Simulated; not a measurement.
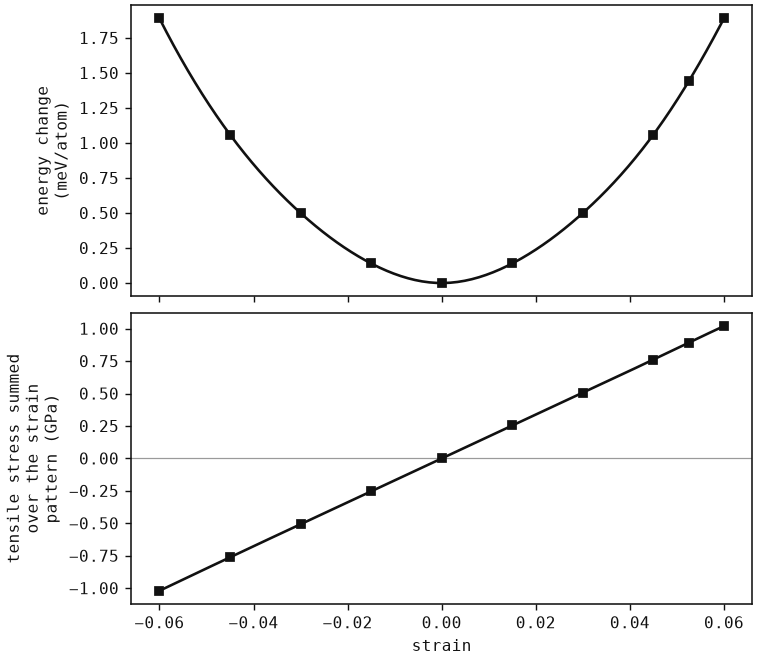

The plot gives the computed energy change and tensile stress summed over the strain pattern against strain for LiCNO, space group R3m (No. 160).

Structure:
```yaml
crystal:
  lattice:
    - [1.64399, 0.94916, 4.76205]
    - [-1.64399, 0.94916, 4.76205]
    - [0.00000, -1.89831, 4.76205]
  atoms:
    - { symbol: Li, position: [0.00526, 0.00526, 0.00526] }
    - { symbol: C, position: [0.49746, 0.49746, 0.49746] }
    - { symbol: N, position: [0.41396, 0.41396, 0.41396] }
    - { symbol: O, position: [0.58332, 0.58332, 0.58332] }
```

Method: homogeneous strain of a crystal along one Voigt pattern with engineering shear, fractional coordinates fixed, by plane-wave density functional theory with PAW datasets, free energies less that of the undisturbed cell; scalar-relativistic. Level: LDA, no spin polarisation.

wave cutoff 420 eV; k mesh 9×9×9; occupations Gaussian; smearing width 0.05 eV; k shift (0, 0, 0) (mesh steps); start as given; strain pattern (0, 0, 0, 0, 0, 1) (xx yy zz yz xz xy with engineering shear).

The points at strain −0.045, −0.015, 0.03 and 0.06 follow from computed ones by symmetry.

### Where is the energy change lowest, and are there other minima?

The lowest computed point is at strain 0.0000 (0.00 meV/atom), and no other minimum shows.

### How does the tensile stress summed over the strain pattern vary with strain?

It rises from −1.020 GPa at strain −0.0600 to 1.020 GPa at 0.0600, and changes sign near 0.000.

Caveats: odd k mesh can miss points on the zone edge; reference crystal is not relaxed.

Cost: 6 of the runs behind this (LDA single point; inputs of 4 atoms) took 5.1 to 21 s of wall time each (median 21 s), on one thread (processor not recorded). The program was a development build.
